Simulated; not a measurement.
# CrCuO2 (R-3m): notebook, part 2 of 2

### Step 3. Band structure, r2SCAN, collinear spin, ferromagnetic start

input.yaml

```yaml
crystal:
  lattice:
    - [1.4867, 0.8583466452, 5.7]
    - [-1.4867, 0.8583466452, 5.7]
    - [0.0, -1.7166932904, 5.7]
  atoms:
    - { symbol: Cu, position: [0.0, 0.0, 0.0], spin: 0.6 }
    - { symbol: Cr, position: [0.5, 0.5, 0.5], spin: 3.0 }
    - { symbol: O, position: [0.89208, 0.89208, 0.89208] }
    - { symbol: O, position: [0.10792, 0.10792, 0.10792] }
hamiltonian:
  xc: r2scan
  pseudopotentials: { kind: paw }
magnetization:
  spin_polarized: true
kpoints:
  mp_grid: { grid: [10, 10, 10] }
  band_path:
    path:
      - [[0.0, 0.0, 0.0], [0.5, 0.0, 0.0], [0.5, 0.1817843226, -0.1817843226]]
      - [[0.8182156774, 0.5, 0.1817843226], [0.5, 0.5, 0.5], [0.0, 0.0, 0.0], [0.3408921613, 0.0, -0.3408921613]]
      - [[0.6591078387, 0.3408921613, 0.0], [0.5, 0.5, 0.0], [0.6591078387, 0.6591078387, 0.1817843226], [0.5, 0.5, 0.5]]
      - [[0.5, 0.0, 0.0], [0.8182156774, 0.3408921613, 0.3408921613]]
    npoints: 14
scf:
  occupations: { method: fermi_dirac, width: 0.05 }
  n_extra_bands: 10
output:
  forces: true
  stress: true
  eigenvalues: true
  fatbands: true
  write_density: true
  write_potential: true
  elf: true
  volumetric_format: npy
```

Potentials or basis: built-in PAW.

Started as:

```bash
> dft run input.yaml --threads 2 --pin off --max-ram 5632MiB --backend cpu --events-out ev --progress --plain --runs-dir out
```

The program printed:

```text
Warning: RAYON_NUM_THREADS=2 ignored (pool sized by the plan → 2); use --threads N
basis.fft_grid_basis auto: the FFT boxes are laid along the combinations [[1, -1, 0], [0, 1, 0], [0, -1, 1]] of the cell's own vectors, 2.973, 5.953 and 2.973 Å long. The dense box has 24×45×24 points. Along the cell's own vectors, as sized, it would have 45×45×45, 3.52 times as many. Of the 12 symmetry operations that the crystal satisfies within crystal.symmetry.tolerance (time reversal apart; of a slab, those that keep its plane) the dense box along the cell's own vectors carries 12, and the one as laid loses 8 of those. basis.fft_grid_basis: typed keeps the cell's own vectors: state it where this run's energies or levels are differenced outside the engine with another run's, or held beside a run that keeps those vectors. Those combinations have planes normal to reciprocal vector 3, as the cell's own vectors have. Each planar average written beside output.write_density, output.write_potential has a row for each plane of the box: 24. The volumetric files lie along those combinations, not along the cell's own vectors: a cube or XSF file states them, and fields.json those of NumPy files.
scf.n_extra_bands = 10 over 23 filled bands (N_el = 45.0): the run solves 33 bands
Engine: dft, x86_64-unknown-linux-gnu
Pseudopotentials: kind: paw
Pseudopotential: Cu, paw, valence charge 19, recommended cutoff 500 eV (meta_gga), Cu.paw
Pseudopotential: Cr, paw, valence charge 14, recommended cutoff 500 eV (meta_gga), Cr.paw
Pseudopotential: O, paw, valence charge 6, recommended cutoff 500 eV (meta_gga), O.paw
Functional definition: r2SCAN
[... 74 lines left out ...]
--- Forces (eV/Å), atoms counted from 1 ---
  atom   1  Cu     0.00000000     0.00000000     0.00000000
  atom   2  Cr    -0.00000000     0.00000000     0.00000000
  atom   3  O     -0.00000000     0.00000000     0.05781097
  atom   4  O      0.00000000    -0.00000000    -0.05781097
  max |Σ_I F_I| component: 7.99e-29 eV/Å
--- Stress (GPa, compression-positive) ---
        0.454952       0.000000       0.000000
        0.000000       0.454952      -0.000000
        0.000000      -0.000000      -2.069201
  P = ⅓ Tr σ = -0.3864 GPa (-3.864 kbar)
--- Band table (eV; the first three rows and the last of 232) ---
  k-point 0 ↑: bands = ["-104.0947", "-64.3671", "-60.0780", "-59.8615", "-59.8615", "-34.5774", "-34.4960", "-34.4960", "-9.7868", "-8.3131", "3.1227", "5.6246", "5.6246", "7.4166", "7.7474", "8.6254", "8.6254", "9.4471", "9.4471", "9.5939", "9.5939", "10.1141", "10.1141", "10.3413", "14.0902", "14.9346", "14.9346", "18.7708", "20.7196", "24.9013", "29.5219", "29.5219", "30.2836"]
  k-point 1 ↑: bands = ["-104.0946", "-64.3653", "-60.0779", "-59.8626", "-59.8618", "-34.5742", "-34.5138", "-34.4999", "-9.6891", "-8.3246", "3.2699", "5.3635", "5.7025", "7.5148", "7.6693", "8.3144", "8.3921", "9.4685", "9.5337", "9.6221", "9.6281", "10.2060", "10.3112", "10.3806", "14.2176", "14.6854", "14.8862", "19.2312", "20.9736", "25.1621", "27.3466", "28.5126", "28.7276"]
  k-point 2 ↑: bands = ["-104.0944", "-64.3604", "-60.0776", "-59.8657", "-59.8626", "-34.5664", "-34.5594", "-34.5101", "-9.4247", "-8.3572", "3.6708", "4.9445", "5.9053", "6.6266", "7.7869", "7.8451", "8.5586", "9.4446", "9.6490", "9.6807", "9.7319", "10.2954", "10.5325", "10.6212", "14.1456", "14.6190", "14.7879", "20.2134", "21.5716", "24.1696", "26.0389", "26.8504", "27.1954"]
  k-point 115 ↓: bands = ["-104.0977", "-60.7049", "-60.0795", "-59.8652", "-59.8652", "-30.8095", "-30.8095", "-30.8021", "-9.5753", "-8.4323", "4.7496", "5.7304", "6.2650", "6.2650", "7.9140", "8.0212", "8.0212", "9.5125", "9.5125", "10.5004", "10.5004", "14.1843", "14.1843", "15.0312", "15.2458", "16.2037", "16.2037", "17.9526", "21.5548", "26.1495", "29.7518", "29.7518", "30.1883"]
```

rho_z.tsv:

```text
# z_ang	rho[e/angstrom^3]	rho_spin[e/angstrom^3]
# format = dft-planar-average/11
# lattice	1.486700000	0.858346645	5.700000000
# lattice	-1.486700000	0.858346645	5.700000000
# lattice	0.000000000	-1.716693290	5.700000000
# sites	4
# site	29	0.000000000	0.000000000	0.000000000
# site	24	0.000000000	0.000000000	8.550000000
# site	8	0.000000000	0.000000000	15.254568000
# site	8	0.000000000	0.000000000	1.845432000
0.000000	2.182990e0	4.384620e-3
0.248038	2.036814e0	5.287888e-3
0.496075	1.680859e0	8.051323e-3
0.744113	1.280721e0	1.237799e-2
0.992150	9.516046e-1	1.858505e-2
1.240188	7.244257e-1	2.795262e-2
[... 16 lines left out ...]
5.456826	1.680859e0	8.051323e-3
5.704864	2.036814e0	5.287888e-3
```

It took 87 s on 2 threads of AMD EPYC (Zen 3), shared host; peak memory 0.73 GiB.

Results:

```yaml
Free_energy: -11152.9454 eV
Pressure: -0.4 GPa
Largest_force: 0.058 eV/Å
Band_gap_on_the_k_mesh: 1.72 eV, indirect (least direct gap 2.13 eV)
Band_gap_along_the_path: 1.87 eV, indirect (least direct gap 2.13 eV)
Net_moment: 3.00 μB per cell
Absolute_moment: 3.05 μB per cell
Site_moments: Cu +0.00; Cr +2.45; O +0.01 μB
```

Forces on the atoms (eV/Å):
```
Cu   0.000  0.000  0.000
Cr   0.000  0.000  0.000
O    0.000  0.000  0.058
O    0.000  0.000 -0.058
```

Stress tensor (GPa, compression positive):
```
 0.45  0.00  0.00
 0.00  0.45  0.00
 0.00  0.00 -2.07
```

Levels at the corners of the path, in eV from the valence-band top:
Spin up:
```csv
point,band 21,band 22,band 23,band 24,band 25,band 26,band 27,band 28
Γ,-1.86,-1.34,-1.34,-1.11,2.64,3.48,3.48,7.32
L,-1.28,-1.04,-0.80,-0.29,2.84,3.27,3.40,6.44
B1,-1.45,-1.03,-0.69,-0.01,2.91,2.93,5.19,6.07
B,-1.45,-1.03,-0.69,-0.01,2.91,2.93,5.19,6.07
Z,-1.62,-0.96,-0.96,-0.58,3.29,3.29,3.72,5.84
Γ,-1.86,-1.34,-1.34,-1.11,2.64,3.48,3.48,7.32
X,-1.46,-1.05,-0.66,-0.02,2.89,2.92,5.48,5.82
Q,-1.46,-1.05,-0.66,-0.02,2.89,2.92,5.48,5.82
F,-1.31,-1.03,-0.77,-0.08,2.83,3.23,3.47,7.27
P1,-1.31,-1.02,-0.80,-0.14,2.82,3.24,3.41,7.15
Z,-1.62,-0.96,-0.96,-0.58,3.29,3.29,3.72,5.84
L,-1.28,-1.04,-0.80,-0.29,2.84,3.27,3.40,6.44
P,-1.31,-1.02,-0.80,-0.14,2.82,3.24,3.41,7.15
```
Spin down:
```
point  band 18  band 19  band 20  band 21  band 22  band 23  band 24  band 25
    Γ    -1.94    -1.94    -1.55    -1.55     2.07     2.74     2.74     3.99
    L    -1.46    -1.31    -1.26    -0.27     1.87     3.53     3.74     4.07
   B1    -1.83    -1.61    -1.40    -0.37     2.99     3.52     3.62     4.36
    B    -1.83    -1.61    -1.40    -0.37     2.99     3.52     3.62     4.36
    Z    -1.94    -1.94    -0.95    -0.95     2.73     2.73     3.58     3.80
    Γ    -1.94    -1.94    -1.55    -1.55     2.07     2.74     2.74     3.99
    X    -1.85    -1.61    -1.40    -0.37     2.98     3.55     3.61     4.33
    Q    -1.85    -1.61    -1.40    -0.37     2.98     3.55     3.61     4.33
    F    -1.78    -1.49    -1.31    -0.46     2.52     3.34     3.74     3.76
   P1    -1.65    -1.41    -1.31    -0.41     2.24     3.45     3.75     3.75
    Z    -1.94    -1.94    -0.95    -0.95     2.73     2.73     3.58     3.80
    L    -1.46    -1.31    -1.26    -0.27     1.87     3.53     3.74     4.07
    P    -1.65    -1.41    -1.31    -0.41     2.24     3.45     3.75     3.75
```

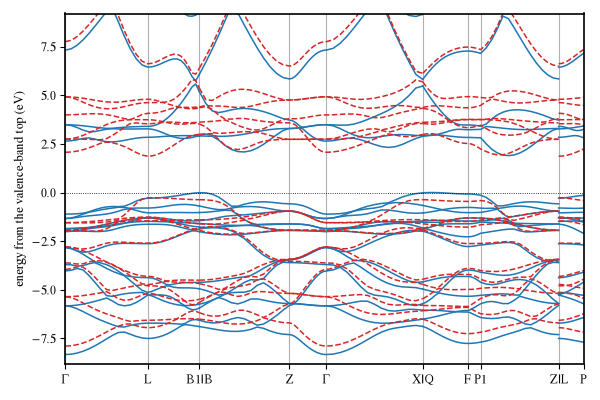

Bands along the path; spin up solid blue, spin down dashed red. Deeper bands lie below the picture.

The maps below are laid out on the conventional cell.

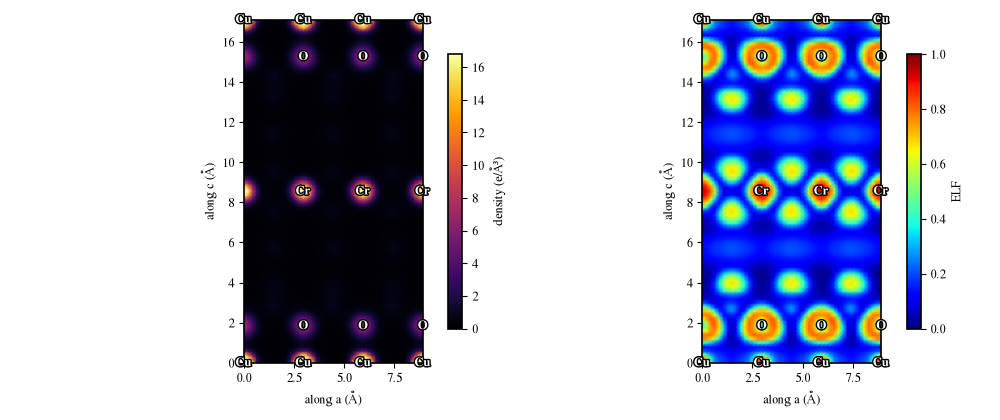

Density (left) and ELF (right) in the ac plane at y = 0.000 (fractional), which holds Cu and Cr and O. Only atoms in the plane are labelled; the density scale stops at 16.80 e/Å³. Both are smooth PAW fields of the valence electrons: close to the nuclei they are not physical.

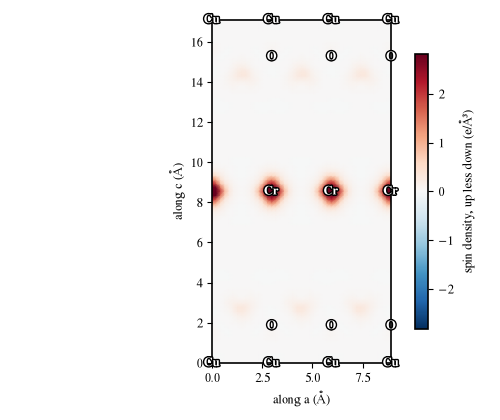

Spin density in the ac plane at y = 0.000 (fractional), which holds Cu and Cr and O.

ELF peaks at 0.84 on the O–Cr line, 0.6 Å from O; 0.83 in the shell around O, 0.6 Å from O.

Caveat: the magnetic or orbital state may not be the lowest; only a ferromagnetic start was run, and an antiferromagnetic order may lie lower in energy. r2SCAN opens gaps a little over a GGA but as a rule still falls short of measured ones.
